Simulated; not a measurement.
**Field-gradient calculation of MgSc2S4**

- system: MgSc2S4 (Fd-3m, 14 atoms in the cell)
- method: DFT, PBE, plane waves, PAW, no spin polarisation

The structure derives from a Materials Project entry.

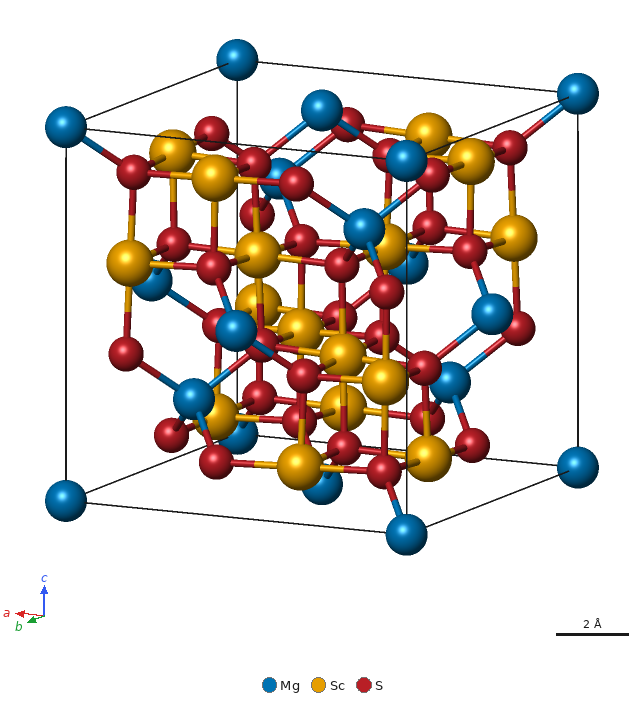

Figure 1. The input geometry (ball-and-stick view of the cell 4 times as large as that of the calculation, set on its symmetry axes, seen at an oblique angle).

### Results in brief

- outcome: converged
- space group (tolerance 0.01 Å): Fd-3m (227)
- electrons treated: 112
- free energy: −19632.5919 eV
- Fermi energy: 6.485 eV
- gap on the k-point mesh: 1.56 eV
- pressure: 0.48 GPa
- field gradient V_zz (10²¹ V/m²): Mg 0.0000, Mg 0.0000, Sc 0.0995, Sc 0.0995, Sc 0.0995, Sc 0.0995, S 1.95, S 1.95 (the first 8 of 14 sites)
- largest force (length of the vector): 0.057 eV/Å
- hardware: 1 thread of Arm Neoverse V2, 24 GiB of memory available, shared host
- wall time: 17 s
- peak memory: 0.65 GiB

Settings chosen away from the usual ones: scf.occupations.method = "gaussian", scf.occupations.width = 0.001.

### Input
```yaml
crystal:
  lattice:
    - [0.0, 5.3353644849, 5.3353644849]
    - [5.3353644849, 0.0, 5.3353644849]
    - [5.3353644849, 5.3353644849, 0.0]
  atoms:
    - { symbol: Mg, position: [0.0, 0.0, 0.0] }
    - { symbol: Mg, position: [0.25, 0.25, 0.25] }
    - { symbol: Sc, position: [0.625, 0.625, 0.625] }
    - { symbol: Sc, position: [0.625, 0.625, 0.125] }
    - { symbol: Sc, position: [0.625, 0.125, 0.625] }
    - { symbol: Sc, position: [0.125, 0.625, 0.625] }
    - { symbol: S, position: [0.85204709, 0.38265097, 0.38265097] }
    - { symbol: S, position: [0.86734903, 0.86734903, 0.86734903] }
    - { symbol: S, position: [0.39795291, 0.86734903, 0.86734903] }
    - { symbol: S, position: [0.38265097, 0.38265097, 0.85204709] }
    - { symbol: S, position: [0.38265097, 0.38265097, 0.38265097] }
    - { symbol: S, position: [0.86734903, 0.39795291, 0.86734903] }
    - { symbol: S, position: [0.86734903, 0.86734903, 0.39795291] }
    - { symbol: S, position: [0.38265097, 0.85204709, 0.38265097] }
kpoints:
  mp_grid: { grid: [5, 5, 5] }
scf:
  occupations: { method: gaussian, width: 0.001 }
hamiltonian:
  xc: pbe
  pseudopotentials: { kind: paw }
output:
  forces: true
  stress: true
  populations: true
  efg:
    quadrupole_moments_barn: { Mg: 0.1994, Sc: -0.22, S: -0.0694 }
    contact_densities: true
```

Launch command:
```bash
dft run input.yaml --threads 1 --pin off --max-ram 2560MiB --backend cpu --events-out ev --progress --plain --runs-dir out
```

### What the program printed
```
Engine: dft, aarch64-unknown-linux-gnu
Pseudopotentials: kind: paw
Pseudopotential: Mg, paw, valence charge 10, recommended cutoff 420 eV (normal), Mg.paw
Pseudopotential: Sc, paw, valence charge 11, recommended cutoff 420 eV (normal), Sc.paw
Pseudopotential: S, paw, valence charge 6, recommended cutoff 420 eV (normal), S.paw
Functional definition: PBE
  parameter kappa = 0.804
  parameter beta = 0.06672455060314922
  exchange = pbe_x(kappa = kappa, mu = beta*pi^2/3)
  correlation = pbe_c(beta = beta)
Crystal: 14 atoms, lattice volume = 303.754 Å³
Basis set: ecut = 420 eV, 5961 PW (Γ), exchange–correlation on 108×108×108 points (8 copies of the dense FFT grid, shifted against one another)
Bands: 70, of which v1, the nominal top of the filled ones, is band 56 counted from 1 (55 counted from 0)
Symmetry: 48 space group operations
Space group: Fd-3m (ITA 227), of the structure as read, at distance tolerance 6.7e-5 Å
k-points: 10 of 125
Non-local potential: Mg, projectors of the file, l = 0: 3, l = 1: 2, l = 2: 1
Non-local potential: Sc, projectors of the file, l = 0: 3, l = 1: 2, l = 2: 3, l = 3: 1
Non-local potential: S, projectors of the file, l = 0: 2, l = 1: 2, l = 2: 2
PAW form: soft (Blöchl's): semilocal exchange-correlation on the pseudo side does not see the compensation charge
PAW one-centre angular grid: Mg, 110 points (default); XC on 64 Gauss nodes
PAW one-centre angular grid: Sc, 590 points (default); XC on 64 Gauss nodes
PAW one-centre angular grid: S, 110 points (default); XC on 64 Gauss nodes
Initial density: superposition of atomic densities (neutral atoms: chi_scale 0, normalization atom), corrected by the library's trained network
Initial wavefunctions: pseudopotential atomic-orbital guess
Functional: x = pbe(κ = 0.804, μ = 0.2195149727645171), c = pbe(β = 0.06672455060314922)
SCF iter   1: F=—  HF=-19632.594154 eV  |F-HF|=—  |Δ(HF+E_count)|=         —  Δρ=7.95e-4  dr2=2.56e-3  ethr=1.77e-3  ⟨swp⟩=6.0  Hψ=2632  notcnv=0  defer=17
preconditioner: auto → Resta (q_TF=auto, 2.310 Å⁻¹)  ε∞=6.2  [insulator: Δε(μ)=1.547 eV  Ē_g=7.475 eV  σ=0.001 eV  W_gap=1.00  n_scr=58 (ndim 8)  ℏωp=17.0 eV  f_vac=0.023  D(μ)=0.00/eV (n_scr^D=0)  ε∞_Penn≈6.2]
SCF iter   2: F=—  HF=-19632.591699 eV  |F-HF|=—  |Δ(HF+E_count)|=   2.45e-3  Δρ=3.35e-4  dr2=2.32e-4  ethr=2.29e-6  ⟨swp⟩=3.0  Hψ=1537  notcnv=0  defer=81
SCF iter   3: F=—  HF=-19632.591896 eV  |F-HF|=—  |Δ(HF+E_count)|=   1.97e-4  Δρ=1.66e-4  dr2=5.57e-5  ethr=2.07e-7  ⟨swp⟩=2.9  Hψ=1206  notcnv=0  defer=81
SCF iter   4: F=—  HF=-19632.591932 eV  |F-HF|=—  |Δ(HF+E_count)|=   3.53e-5  Δρ=2.74e-5  dr2=1.84e-6  ethr=4.98e-8  ⟨swp⟩=2.0  Hψ=998  notcnv=0  defer=81
iter 5 did not close the SCF: its close was put off for the readings that it lacked (scf_convergence_deferred on its scf_iter line)
SCF iter   5: F=-19632.591935 eV  HF=-19632.591935 eV  |F-HF|=1.19e-7  |Δ(HF+E_count)|=   2.99e-6  Δρ=6.20e-6  dr2=9.94e-8  ethr=1.64e-9  ⟨swp⟩=2.0  Hψ=1034  notcnv=0  defer=81
SCF iter   6: F=-19632.591935 eV  HF=-19632.591935 eV  |F-HF|=6.62e-9  |Δ(HF+E_count)|=   1.40e-7  Δρ=1.57e-6  dr2=7.42e-9  ethr=8.88e-11  ⟨swp⟩=9.0  Hψ=3016  notcnv=0
SCF 1 converged in 6 iterations: F = -19632.591935 eV  dr2 = 7.42e-9
  greatest PAW one-centre occupation: 1.000 electrons in one spin orbital (limit 2), on the Mg atom at site 1 (counted from 0), in its partial waves of l = 0
SCF converged after 6 iterations
Free energy (F): -19632.591935 eV
Harris-Foulkes:  -19632.591935 eV  (|F-HF|=6.62e-9)
Internal energy: -19632.591935 eV  (E = F + TS)
E sigma→0 (E₀):  -19632.591935 eV
Fermi energy:    6.485067 eV
--- Per-component energies (eV) ---
  E_band       = -1486.224732
  E_kinetic    = 2059.566531
  E_local      = -8425.220160  (includes V_loc(G=0)·N_el)
  E_nonlocal   = 735.617514
  E_hartree    = 3000.356322
  E_xc         = -1262.110842
  E_vxc        = -1303.738466  (∫ρ·V_xc dr)
  E_paw        = -9205.174422  (= ΣΔE_a)
  E_vpaw       = -553.167533  (= ΣTr[D̂ρ^β])
  E_aug_tail   = 0.000048  (compensation charges beyond the density's cutoff)
  E_ewald      = -6535.626926
  E_smearing   = -0.000000  (= −TS)
  E_closure    = -0.000000  (closes the sum)
  Σ components = -19632.591935   (vs F -19632.591935, Δ=0.00e0)
--- Forces (eV/Å), atoms counted from 1 ---
  atom   1  Mg     0.00000000    -0.00000000     0.00000000
  atom   2  Mg    -0.00000000     0.00000000    -0.00000000
  atom   3  Sc     0.00000000    -0.00000000     0.00000000
  atom   4  Sc     0.00000000    -0.00000000     0.00000000
  atom   5  Sc     0.00000000     0.00000000    -0.00000000
  atom   6  Sc     0.00000000    -0.00000000     0.00000000
  atom   7  S      0.03304774    -0.03304774    -0.03304774
  atom   8  S     -0.03304774    -0.03304774    -0.03304774
  atom   9  S     -0.03304774     0.03304774     0.03304774
  atom  10  S     -0.03304774    -0.03304774     0.03304774
  atom  11  S      0.03304774     0.03304774     0.03304774
  atom  12  S      0.03304774    -0.03304774     0.03304774
  atom  13  S      0.03304774     0.03304774    -0.03304774
  atom  14  S     -0.03304774     0.03304774    -0.03304774
  max |Σ_I F_I| component: 3.47e-17 eV/Å
--- Stress (GPa, compression-positive) ---
        0.475061       0.000000       0.000000
        0.000000       0.475061       0.000000
        0.000000      -0.000000       0.475061
  P = ⅓ Tr σ = 0.4751 GPa (4.751 kbar)
--- PAW observables at the nuclei: V_zz in 10²¹ V/m², potentials from the cell's mean, atoms counted from 1 ---
  atom   1  Mg V_zz =    -0.000000   η = 0.0000   by run symmetry: forbidden   C_q = -0.0000 MHz
            electrostatic potential = -1100.543799 V   contact ρ = 7797.832265 e/Å³
  atom   2  Mg V_zz =    -0.000000   η = 0.0000   by run symmetry: forbidden   C_q = -0.0000 MHz
            electrostatic potential = -1100.543799 V   contact ρ = 7797.832265 e/Å³
  atom   3  Sc V_zz =    +0.099466   η = 0.0000   by run symmetry: allowed   C_q = -0.5291 MHz
            electrostatic potential = -2365.475362 V   contact ρ = 48557.308641 e/Å³
  atom   4  Sc V_zz =    +0.099466   η = 0.0000   by run symmetry: allowed   C_q = -0.5291 MHz
            electrostatic potential = -2365.475362 V   contact ρ = 48557.308641 e/Å³
  atom   5  Sc V_zz =    +0.099466   η = 0.0000   by run symmetry: allowed   C_q = -0.5291 MHz
            electrostatic potential = -2365.475362 V   contact ρ = 48557.308641 e/Å³
  atom   6  Sc V_zz =    +0.099466   η = 0.0000   by run symmetry: allowed   C_q = -0.5291 MHz
            electrostatic potential = -2365.475362 V   contact ρ = 48557.308641 e/Å³
  atom   7  S  V_zz =    +1.949509   η = 0.0000   by run symmetry: allowed   C_q = -3.2714 MHz
            electrostatic potential = -1632.830088 V   contact ρ = 19764.550700 e/Å³
  atom   8  S  V_zz =    +1.949509   η = 0.0000   by run symmetry: allowed   C_q = -3.2714 MHz
            electrostatic potential = -1632.830088 V   contact ρ = 19764.550700 e/Å³
  atom   9  S  V_zz =    +1.949509   η = 0.0000   by run symmetry: allowed   C_q = -3.2714 MHz
            electrostatic potential = -1632.830088 V   contact ρ = 19764.550700 e/Å³
  atom  10  S  V_zz =    +1.949509   η = 0.0000   by run symmetry: allowed   C_q = -3.2714 MHz
            electrostatic potential = -1632.830088 V   contact ρ = 19764.550700 e/Å³
  atom  11  S  V_zz =    +1.949509   η = 0.0000   by run symmetry: allowed   C_q = -3.2714 MHz
            electrostatic potential = -1632.830088 V   contact ρ = 19764.550700 e/Å³
  atom  12  S  V_zz =    +1.949509   η = 0.0000   by run symmetry: allowed   C_q = -3.2714 MHz
            electrostatic potential = -1632.830088 V   contact ρ = 19764.550700 e/Å³
  atom  13  S  V_zz =    +1.949509   η = 0.0000   by run symmetry: allowed   C_q = -3.2714 MHz
            electrostatic potential = -1632.830088 V   contact ρ = 19764.550700 e/Å³
  atom  14  S  V_zz =    +1.949509   η = 0.0000   by run symmetry: allowed   C_q = -3.2714 MHz
            electrostatic potential = -1632.830088 V   contact ρ = 19764.550700 e/Å³
--- Band table (eV; the first three rows and the last of 10) ---
  k-point 0: bands = ["-69.0620", "-69.0620", "-43.2210", "-43.2141", "-43.2141", "-43.2141", "-35.8176", "-35.8176", "-35.8176", "-35.8175", "-35.8175", "-35.8175", "-21.9272", "-21.8597", "-21.8597", "-21.8597", "-21.8209", "-21.8209", "-21.8027", "-21.8027", "-21.8027", "-21.7913", "-21.7913", "-21.7913", "-6.5054", "-5.5046", "-5.4133", "-5.4133", "-5.4133", "-5.3539", "-5.3539", "-5.3539", "1.1070", "1.8715", "1.9280", "1.9280", "1.9280", "2.8244", "2.8244", "3.9483", "3.9483", "4.1276", "4.1276", "4.1276", "4.1363", "4.1363", "4.1363", "4.3266", "4.3266", "4.3266", "4.8348", "4.8348", "4.8348", "5.7054", "5.7054", "5.7054", "7.2648", "7.4341", "7.4341", "8.3724", "8.3724", "8.3724", "9.2627", "9.2627", "9.2627", "9.3237", "9.3237", "9.3237", "10.2053", "10.3123"]
  k-point 1: bands = ["-69.0620", "-69.0620", "-43.2205", "-43.2146", "-43.2141", "-43.2141", "-35.8176", "-35.8176", "-35.8176", "-35.8175", "-35.8175", "-35.8175", "-21.9209", "-21.8593", "-21.8569", "-21.8569", "-21.8200", "-21.8200", "-21.8096", "-21.8037", "-21.8037", "-21.7940", "-21.7940", "-21.7913", "-6.4251", "-5.5637", "-5.4642", "-5.4234", "-5.4234", "-5.3664", "-5.3457", "-5.3457", "1.2865", "1.9371", "2.0608", "2.0608", "2.1752", "2.8501", "2.8501", "3.7991", "3.7991", "3.8063", "3.9604", "4.0775", "4.0775", "4.1783", "4.1783", "4.2361", "4.2812", "4.2812", "4.7388", "4.7388", "4.9555", "5.1635", "5.6199", "5.6199", "7.5130", "7.6557", "7.6557", "8.4389", "8.4416", "8.4416", "9.1375", "9.1532", "9.1532", "9.2589", "9.3022", "9.3022", "10.1987", "10.1987"]
  k-point 2: bands = ["-69.0620", "-69.0620", "-43.2195", "-43.2156", "-43.2141", "-43.2141", "-35.8176", "-35.8176", "-35.8176", "-35.8175", "-35.8175", "-35.8175", "-21.9090", "-21.8580", "-21.8518", "-21.8518", "-21.8232", "-21.8164", "-21.8164", "-21.8091", "-21.8091", "-21.7975", "-21.7975", "-21.7913", "-6.2200", "-5.8100", "-5.4784", "-5.4364", "-5.4364", "-5.3770", "-5.3358", "-5.3358", "1.6905", "2.0488", "2.3847", "2.3847", "2.7080", "2.8500", "2.8500", "3.4168", "3.4884", "3.4884", "3.6268", "4.0089", "4.0089", "4.0667", "4.0667", "4.1283", "4.1334", "4.2469", "4.2469", "4.7929", "4.7929", "5.1089", "5.4561", "5.4561", "7.9628", "7.9897", "7.9897", "8.4161", "8.6104", "8.6104", "8.8509", "8.8888", "8.8888", "9.2512", "9.2872", "9.2872", "10.1695", "10.1695"]
  k-point 9: bands = ["-69.0620", "-69.0620", "-43.2184", "-43.2167", "-43.2141", "-43.2141", "-35.8176", "-35.8176", "-35.8176", "-35.8175", "-35.8175", "-35.8175", "-21.8944", "-21.8737", "-21.8438", "-21.8427", "-21.8255", "-21.8212", "-21.8152", "-21.8103", "-21.8077", "-21.8015", "-21.7988", "-21.7964", "-6.0525", "-5.8016", "-5.6459", "-5.5971", "-5.3933", "-5.3487", "-5.3242", "-5.3122", "2.0458", "2.2532", "2.4671", "2.6371", "2.7809", "2.9360", "3.0566", "3.1194", "3.3484", "3.4280", "3.5590", "3.6791", "3.8962", "3.9311", "4.0282", "4.1080", "4.2205", "4.2756", "4.4394", "4.4829", "4.8119", "4.8505", "5.0258", "5.1565", "8.0485", "8.2809", "8.2818", "8.5114", "8.5501", "8.8433", "8.8540", "8.9974", "9.1947", "9.2106", "9.2559", "9.2644", "9.6801", "9.7222"]
--- Löwdin populations: 14 sites ---
  site symbol       q [e]
     0     Mg      8.5503
     1     Mg      8.5503
     2     Sc     10.1257
     3     Sc     10.1257
     4     Sc     10.1257
     5     Sc     10.1257
     6      S      6.7335
     7      S      6.7335
     8      S      6.7335
     9      S      6.7335
    10      S      6.7335
    11      S      6.7335
    12      S      6.7335
    13      S      6.7335
  spilling = 0.004722 (of n_electrons = 112.000000)
```

### File populations.tsv
```
# site	symbol	l	j	q
# orbitals = lowdin
# n_electrons = 112.000000
# spilling = 0.004722
0	Mg	0_2S	-	1.997941
0	Mg	0_3S	-	0.552462
0	Mg	1_2P	-	5.999853
1	Mg	0_2S	-	1.997941
1	Mg	0_3S	-	0.552462
1	Mg	1_2P	-	5.999853
2	Sc	0_3S	-	1.979149
2	Sc	0_4S	-	0.499864
2	Sc	1_3P	-	5.996610
2	Sc	2_3D	-	1.650113
3	Sc	0_3S	-	1.979149
3	Sc	0_4S	-	0.499864
3	Sc	1_3P	-	5.996610
3	Sc	2_3D	-	1.650113
4	Sc	0_3S	-	1.979149
4	Sc	0_4S	-	0.499864
4	Sc	1_3P	-	5.996610
4	Sc	2_3D	-	1.650113
5	Sc	0_3S	-	1.979149
5	Sc	0_4S	-	0.499864
5	Sc	1_3P	-	5.996610
5	Sc	2_3D	-	1.650113
6	S	0_3S	-	1.755592
6	S	1_3P	-	4.977867
7	S	0_3S	-	1.755592
7	S	1_3P	-	4.977867
8	S	0_3S	-	1.755592
8	S	1_3P	-	4.977867
9	S	0_3S	-	1.755592
9	S	1_3P	-	4.977867
10	S	0_3S	-	1.755592
10	S	1_3P	-	4.977867
11	S	0_3S	-	1.755592
11	S	1_3P	-	4.977867
12	S	0_3S	-	1.755592
12	S	1_3P	-	4.977867
13	S	0_3S	-	1.755592
13	S	1_3P	-	4.977867
```

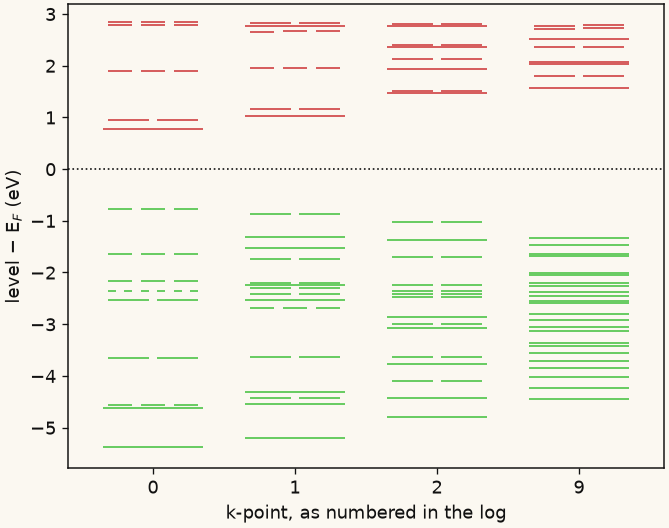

Figure 2. Kohn–Sham levels near the Fermi level (dotted) at the few k-points that the log prints; levels within 0.02 eV of each other stand side by side. Among these points the highest filled and lowest empty levels are 1.56 eV apart, which is the gap on the mesh.
